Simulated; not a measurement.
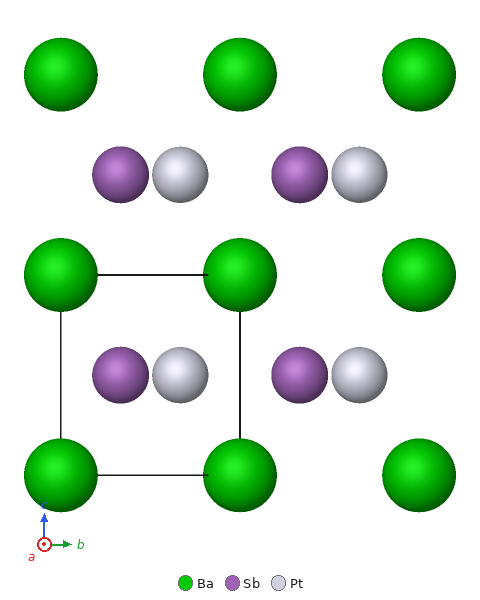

The picture looks along a close-packed row of the hexagonal mesh; c points upwards. Every atom sits on one of the three columns of the mesh; call them A, B, C in the order in which they first turn up. The sequence starts with the first layer at or above the cell's origin.

The compound is BaSbPt, taken as the geometry relaxed at a target pressure of 15 GPa with DFT r2SCAN, scalar-relativistic, plane waves, PAW.

Read off the stacking sequence over one period.

Ba(A) – Pt(B)+Sb(C) (two layers in 4.32 Å).

Run time: the run behind this (3 atoms in its input) took 2.8 min on one thread (processor not recorded). The program was a development build.
